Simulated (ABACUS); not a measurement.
**Geometry relaxation, with input and output: C (part 1 of 2)**

System: C (P6₃/mmc, 4 atoms in the cell).
Method: Kohn-Sham DFT of a periodic cell, PBEsol with D3(BJ)+ABC, PseudoDojo NC SR 0.4.1 PBE standard, no spin polarisation (ABACUS 3.10.1).

The structure derives from an entry of the Crystallography Open Database. It belongs to a series of runs on one base structure; here: dispersion = D3(BJ)+ABC.

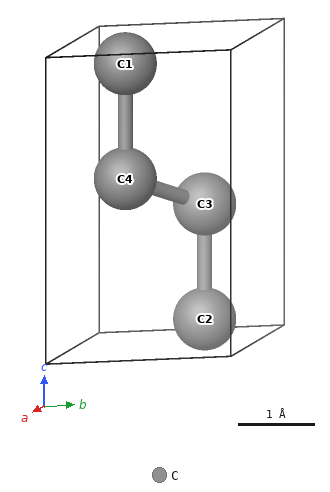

Figure 1. The structure as given in the input (ball-and-stick view of the cell of the calculation, seen slightly off an axis; atoms are numbered from 1 in the order of the input). An atom can appear more than once, as a periodic image. Near neighbours in the periodic cell (some may lie outside the picture): C has 4 C at 1.54 Å.

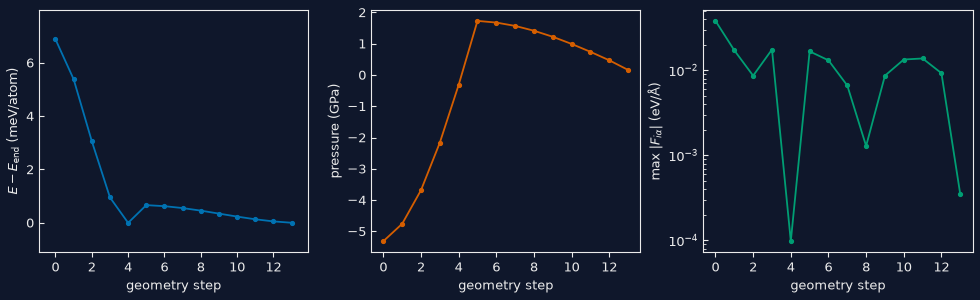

Figure 2. Progress of the relaxation, step by step (steps are counted from 0).

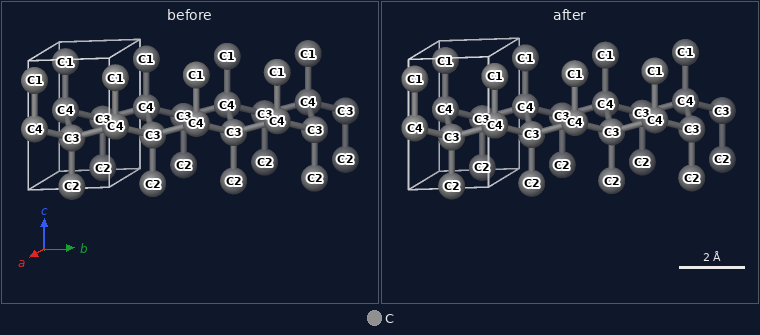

Figure 3. Before (left) and after (right) the relaxation, at one scale (ball-and-stick view of the cell of the calculation, repeated 2 × 4 × 1, seen slightly off an axis). After 13 geometry steps the energy has fallen by 6.9 meV per atom. Largest force component: 0.038 eV/Å at the start, 0.00035 eV/Å at the end. The pressure goes from −5.31 to 0.16 GPa. The atoms keep their places relative to the cell (all moves are under 0.005 Å). Cell: a = b 2.522 → 2.495 Å (−1.1 %), c 4.119 → 4.156 Å (+0.9 %). Volume −1.3 %. Among the contacts that change: C1–C2 1.544 → 1.532 Å, C1–C4 1.544 → 1.556 Å. The space group stays P6_3/mmc (No. 194). (Atoms are counted from 1 in the order of the input.)

These pictures come from the run below.

### The input
```python
"""Relaxation by an ASE optimiser with ABACUS as a small file-based calculator."""
import re
import subprocess
import spglib
from ase import Atoms
import numpy as np
from ase.calculators.calculator import Calculator, all_changes
from ase.filters import FrechetCellFilter
from ase.io import read
from ase.optimize import FIRE
from ase.stress import full_3x3_to_voigt_6_stress
from ase.units import Bohr, GPa

atoms = read("C.cif")
cell, frac, numbers = spglib.standardize_cell((atoms.cell[:], atoms.get_scaled_positions(), atoms.numbers), to_primitive=True, symprec=1e-4)
atoms = Atoms(numbers=numbers, cell=cell, scaled_positions=frac, pbc=True)  # the primitive cell
atoms = atoms[(-atoms.numbers).argsort(kind="stable")]  # ABACUS lists atoms element by element
pseudo = {'C': 'C.upf'}
orbital = {}
magmoms = None
kmesh = [8, 8, 5]
params = {
    'suffix': 'C',
    'calculation': 'scf',
    'basis_type': 'pw',
    'pseudo_dir': './',
    'symmetry': 1,
    'dft_functional': 'pbesol',
    'ecutwfc': 82,
    'pseudo_rcut': 7,
    'nspin': 1,
    'nbands': 12,
    'ks_solver': 'dav',
    'smearing_method': 'fd',
    'smearing_sigma': 0.00367493,
    'scf_thr': 1e-08,
    'scf_nmax': 100,
    'mixing_type': 'broyden',
    'mixing_beta': 0.7,
    'cal_force': 1,
    'cal_stress': 1,
    'vdw_method': 'd3_bj',
    'vdw_abc': 1,
    'kpar': 4,
}


def write_input(atoms):
    symbols = atoms.get_chemical_symbols()
    elements = list(dict.fromkeys(symbols))
    lines = ["ATOMIC_SPECIES"] + [f"{e} {atoms.get_masses()[symbols.index(e)]:.4f} {pseudo[e]}" for e in elements]
    if orbital:
        lines += ["", "NUMERICAL_ORBITAL"] + [orbital[e] for e in elements]
    lines += ["", "LATTICE_CONSTANT", f"{1 / Bohr:.10f}", "", "LATTICE_VECTORS"]
    lines += [" ".join(f"{x:.10f}" for x in v) for v in atoms.cell]
    lines += ["", "ATOMIC_POSITIONS", "Direct"]
    for e in elements:
        lines += ["", e, "0.0", str(symbols.count(e))]
        for i, p in enumerate(atoms.get_scaled_positions(wrap=False)):
            if symbols[i] == e:
                mag = "" if magmoms is None else " mag " + " ".join(str(x) for x in (magmoms[i] if isinstance(magmoms[i], list) else [magmoms[i]]))
                lines.append(" ".join(f"{x:.10f}" for x in p) + " 1 1 1" + mag)
    open("STRU", "w").write("\n".join(lines) + "\n")
    open("KPT", "w").write("K_POINTS\n0\nGamma\n%d %d %d 0 0 0\n" % tuple(kmesh))
    open("INPUT", "w").write("INPUT_PARAMETERS\n" + "".join(f"{k:<20s}{v}\n" for k, v in params.items()))


class Abacus(Calculator):
    implemented_properties = ["energy", "free_energy", "forces", "stress"]

    def calculate(self, atoms=None, properties=("energy",), system_changes=all_changes):
        super().calculate(atoms, properties, system_changes)
        write_input(self.atoms)
        subprocess.run(['mpirun', '-np', '4', 'abacus'], check=True)
        log = open("OUT.C/running_scf.log").read()
        if "charge density convergence is achieved" not in log:
            raise RuntimeError("SCF not converged")
        rows = lambda title, n: np.array([l.split()[-3:] for l in log.split(title)[-1].split("\n")[2:2 + n]], float)
        energy = float(re.findall(r"FINAL_ETOT_IS (\S+)", log)[-1])
        stress = -rows("TOTAL-STRESS", 3) / 10 * GPa  # ABACUS prints kbar, compression positive
        self.results = dict(energy=energy, free_energy=energy, forces=rows("TOTAL-FORCE", len(self.atoms)), stress=full_3x3_to_voigt_6_stress(stress))


atoms.calc = Abacus()
opt = FIRE(FrechetCellFilter(atoms), logfile="opt.log", trajectory="relax.traj")
print("optimiser converged:", opt.run(fmax=0.02, steps=60))
```

### File C.cif
```
data_C
_cell_length_a 2.52210000
_cell_length_b 2.52210000
_cell_length_c 4.11860000
_cell_angle_alpha 90.00000000
_cell_angle_beta 90.00000000
_cell_angle_gamma 120.00000000
_space_group_name_H-M_alt 'P6_3/mmc'
_space_group_name_Hall '-P 6c 2c'
_space_group_IT_number 194
loop_
_space_group_symop_operation_xyz
'x,y,z'
'-x,-y,-z'
'x-y,x,z+1/2'
'-x+y,-x,-z+1/2'
'-y,x-y,z'
'y,-x+y,-z'
'-x,-y,z+1/2'
'x,y,-z+1/2'
'-x+y,-x,z'
'x-y,x,-z'
'y,-x+y,z+1/2'
'-y,x-y,-z+1/2'
'-y,-x,-z+1/2'
'y,x,z+1/2'
'-x,-x+y,-z'
'x,x-y,z'
'-x+y,y,-z+1/2'
'x-y,-y,z+1/2'
'y,x,-z'
'-y,-x,z'
'x,x-y,-z+1/2'
'-x,-x+y,z+1/2'
'x-y,-y,-z'
'-x+y,y,z'
loop_
_atom_site_label
_atom_site_type_symbol
_atom_site_symmetry_multiplicity
_atom_site_Wyckoff_symbol
_atom_site_fract_x
_atom_site_fract_y
_atom_site_fract_z
_atom_site_occupancy
C1 C 4 f 0.6666666667 0.3333333333 0.9375000000 1
```

### File INPUT
```
INPUT_PARAMETERS
suffix              C
calculation         scf
basis_type          pw
pseudo_dir          ./
symmetry            1
dft_functional      pbesol
ecutwfc             82
pseudo_rcut         7
nspin               1
nbands              12
ks_solver           dav
smearing_method     fd
smearing_sigma      0.00367493
scf_thr             1e-08
scf_nmax            100
mixing_type         broyden
mixing_beta         0.7
cal_force           1
cal_stress          1
vdw_method          d3_bj
vdw_abc             1
kpar                4
```

### File STRU
```
ATOMIC_SPECIES
C 12.0110 C.upf

LATTICE_CONSTANT
1.8897261258

LATTICE_VECTORS
2.4945248001 0.0000000000 0.0000000000
-1.2472624000 2.1603218473 0.0000000000
0.0000000000 0.0000000000 4.1555445035

ATOMIC_POSITIONS
Direct

C
0.0
4
0.6666666667 0.3333333333 0.9371660205 1 1 1
0.3333333333 0.6666666667 0.0628339795 1 1 1
0.3333333333 0.6666666667 0.4371660205 1 1 1
0.6666666667 0.3333333333 0.5628339795 1 1 1
```

### File KPT
```
K_POINTS
0
Gamma
8 8 5 0 0 0
```

Run as:
```bash
OMP_NUM_THREADS=1 python run_abacus.py > log
```

### What the program printed
```
ABACUS v3.10.1

               Atomic-orbital Based Ab-initio Computation at UStc

 ------------------------------------------------------------------------------------

 READING GENERAL INFORMATION
                           global_out_dir = OUT.C/
                           global_in_card = INPUT
                               pseudo_dir = ./
                              orbital_dir =
                                    DSIZE = 4
                                    GSIZE = 1

 READING UNITCELL INFORMATION
                                    ntype = 1
                  lattice constant (Bohr) = 1.88973
              lattice constant (Angstrom) = 1

 READING ATOM TYPE 1
                               atom label = C
                      L=0, number of zeta = 1
                      L=1, number of zeta = 1
                      L=2, number of zeta = 1
             number of atom for this type = 4

                        TOTAL ATOM NUMBER = 4
DIRECT COORDINATES
    atom                   x                   y                   z     mag                  vx                  vy                  vz
taud_C1            0.6666666667        0.3333333333        0.9371660205  0.0000        0.0000000000        0.0000000000        0.0000000000
taud_C2            0.3333333333        0.6666666667        0.0628339795  0.0000        0.0000000000        0.0000000000        0.0000000000
taud_C3            0.3333333333        0.6666666667        0.4371660205  0.0000        0.0000000000        0.0000000000        0.0000000000
taud_C4            0.6666666667        0.3333333333        0.5628339795  0.0000        0.0000000000        0.0000000000        0.0000000000

                          Volume (Bohr^3) = 151.123
                             Volume (A^3) = 22.3941

 Lattice vectors: (Cartesian coordinate: in unit of a_0)
             +2.49452                  +0                  +0
             -1.24726            +2.16032                  +0
                   +0                  +0            +4.15554
 Reciprocal vectors: (Cartesian coordinate: in unit of 2 pi/a_0)
            +0.400878           +0.231447                  -0
                   -0           +0.462894                  -0
                   +0                  -0           +0.240642
 The esolver type has been set to : ksdft_pw

                PAO radial cut off (Bohr) = 7

 Read in pseudopotential file is C.upf
                     pseudopotential type = NC
          exchange-correlation functional = PBE
                 nonlocal core correction = 1
                        valence electrons = 4
                                     lmax = 1
                           number of zeta = 2
                     number of projectors = 4
                           L of projector = 0
                           L of projector = 0
                           L of projector = 1
                           L of projector = 1
 XC functional updated to : pbesol
          exchange-correlation functional = PBESOL
     initial pseudo atomic orbital number = 16

 SETUP THE ELECTRONS NUMBER
             electron number of element C = 4
       total electron number of element C = 16
            AUTOSET number of electrons:  = 16
                           occupied bands = 8
                                   NBANDS = 12
                                   NLOCAL = 36

 SETUP THE PLANE WAVE BASIS
 energy cutoff for charge/potential (unit:Ry) = 328
            fft grid for charge/potential = [ 27, 27, 45 ]
                        fft grid division = [ 1, 1, 1 ]
        big fft grid for charge/potential = [ 27, 27, 45 ]
                                     nbxx = 32805
                                     nrxx = 32805

 SETUP PLANE WAVES FOR CHARGE/POTENTIAL
                    number of plane waves = 15183
                         number of sticks = 499

 PARALLEL PW FOR CHARGE/POTENTIAL
     PROC   COLUMNS(POT)             PW
        1            499          15183
 --------------- sum -------------------
        1            499          15183
                            number of |g| = 794
                                  max |g| = 29.6329
                                  min |g| = 0

----------- Double Check Mixing Parameters Begin ------------
mixing_type: broyden
mixing_beta: 0.7
mixing_gg0: 1
mixing_gg0_min: 0.1
mixing_ndim: 8
----------- Double Check Mixing Parameters End ------------

 LATTICE VECTORS: (CARTESIAN COORDINATE: IN UNIT OF A0)
             +2.49452                  +0                  +0
             -1.24726            +2.16032                  +0
                   +0                  +0            +4.15554
                       right hand lattice = 1
                                   NORM_A = 2.49452
                                   NORM_B = 2.49452
                                   NORM_C = 4.15554
                           ALPHA (DEGREE) = 90
                           BETA  (DEGREE) = 90
                           GAMMA (DEGREE) = 120

 The lattice vectors have been changed (STRU_SIMPLE.cif)

(for optimal symmetric configuration:)
                             BRAVAIS TYPE = 4
                     BRAVAIS LATTICE NAME = 04. Hexagonal cell
                                    ibrav = 4
                                    IBRAV = 4
                                  BRAVAIS = HEXAGONAL CELL
                       LATTICE CONSTANT A = 2.49452
                                C/A RATIO = 1.66587
Original cell was already a primitive cell.
                        ROTATION MATRICES = 24
              PURE POINT GROUP OPERATIONS = 12
                   SPACE GROUP OPERATIONS = 24
                                       C2 = 3
                                       C3 = 2
                                       C4 = 0
                                       C6 = 0
                                       S1 = 3
                                       S3 = 0
                                       S4 = 0
                                       S6 = 2
                              POINT GROUP = D_3d
                                       C2 = 7
                                       C3 = 2
                                       C4 = 0
                                       C6 = 2
                                       S1 = 7
                                       S3 = 2
                                       S4 = 0
                                       S6 = 2
               POINT GROUP IN SPACE GROUP = D_6h

 SETUP K-POINTS
                                    nspin = 1
                   Input type of k points = Monkhorst-Pack(Gamma)
                                   nkstot = 320
                       right hand lattice = 1
(for reciprocal lattice: )
                             BRAVAIS TYPE = 4
                     BRAVAIS LATTICE NAME = 04. Hexagonal cell
                                    ibrav = 4
                       right hand lattice = 1
(for k-lattice: )
                             BRAVAIS TYPE = 4
                     BRAVAIS LATTICE NAME = 04. Hexagonal cell
                                    ibrav = 4
                       right hand lattice = 1
                        ROTATION MATRICES = 24
                               nkstot_ibz = 30
K-POINTS REDUCTION ACCORDING TO SYMMETRY
     IBZ    DIRECT_X    DIRECT_Y    DIRECT_Z  WEIGHT  ibz2bz
       1  0.00000000  0.00000000  0.00000000  0.0031       0
       2 -0.12500000  0.12500000  0.00000000  0.0187       1
       3 -0.25000000  0.25000000  0.00000000  0.0187       2
       4 -0.37500000  0.37500000  0.00000000  0.0187       3
       5  0.50000000  0.50000000  0.00000000  0.0094       4
       6 -0.12500000  0.25000000  0.00000000  0.0187       9
       7 -0.25000000  0.37500000  0.00000000  0.0375      10
       8  0.50000000  0.37500000  0.00000000  0.0375      11
       9  0.50000000  0.25000000  0.00000000  0.0187      18
      10  0.37500000  0.37500000  0.00000000  0.0187      19
      11  0.00000000  0.00000000  0.20000000  0.0063      64
      12 -0.12500000  0.12500000  0.20000000  0.0375      65
      13 -0.25000000  0.25000000  0.20000000  0.0375      66
      14 -0.37500000  0.37500000  0.20000000  0.0375      67
      15  0.50000000  0.50000000  0.20000000  0.0187      68
      16 -0.12500000  0.25000000  0.20000000  0.0375      73
      17 -0.25000000  0.37500000  0.20000000  0.0750      74
      18  0.50000000  0.37500000  0.20000000  0.0750      75
      19  0.50000000  0.25000000  0.20000000  0.0375      82
      20  0.37500000  0.37500000  0.20000000  0.0375      83
      21  0.00000000  0.00000000  0.40000000  0.0063     128
      22 -0.12500000  0.12500000  0.40000000  0.0375     129
      23 -0.25000000  0.25000000  0.40000000  0.0375     130
      24 -0.37500000  0.37500000  0.40000000  0.0375     131
      25  0.50000000  0.50000000  0.40000000  0.0187     132
      26 -0.12500000  0.25000000  0.40000000  0.0375     137
      27 -0.25000000  0.37500000  0.40000000  0.0750     138
      28  0.50000000  0.37500000  0.40000000  0.0750     139
      29  0.50000000  0.25000000  0.40000000  0.0375     146
      30  0.37500000  0.37500000  0.40000000  0.0375     147

                               nkstot now = 30
[... K-POINTS DIRECT COORDINATES: 30 rows ...]

           k-point number in this process = 8
       minimum distributed K point number = 7
[... stars of the k points ...]

[... K-POINTS CARTESIAN COORDINATES: 8 rows ...]

[... K-POINTS DIRECT COORDINATES: 8 rows ...]

 SETUP PLANE WAVES FOR WAVE FUNCTIONS
     energy cutoff for wavefunc (unit:Ry) = 82
              fft grid for wave functions = [ 27, 27, 45 ]
                    number of plane waves = 2839
                         number of sticks = 163

 PARALLEL PW FOR WAVE FUNCTIONS
     PROC   COLUMNS(POT)             PW
        1            163           2839
 --------------- sum -------------------
        1            163           2839

 SETUP NONLOCAL PSEUDOPOTENTIALS IN PLANE WAVE BASIS
 C non-local projectors:
 projector 1 L=0
 projector 2 L=0
 projector 3 L=1
 projector 4 L=1
      TOTAL NUMBER OF NONLOCAL PROJECTORS = 32

 Init Non-Local PseudoPotential table :
 Init Non-Local-Pseudopotential done.

                                     npwx = 1914

 Make real space PAO into reciprocal space.
       max mesh points in Pseudopotential = 701
     dq(describe PAO in reciprocal space) = 0.01
                                    max q = 1091

 number of pseudo atomic orbitals for C is 2
WARNING: norm of atomic wavefunction # 1 of atomic type C is 0.999989, renormalized
WARNING: norm of atomic wavefunction # 2 of atomic type C is 0.999518, renormalized

 -------------------------------------------
 SELF-CONSISTENT
 -------------------------------------------

DFT-D3 Dispersion correction parameters autoset
----------------------------------
 Parameters  Original   Autoset
----------------------------------
         s6    default     1.0000
         s8    default     2.9491
         a1    default     0.4466
         a2    default     6.1742
----------------------------------
XC functional: pbesol
                                 init_chg = atomic
```
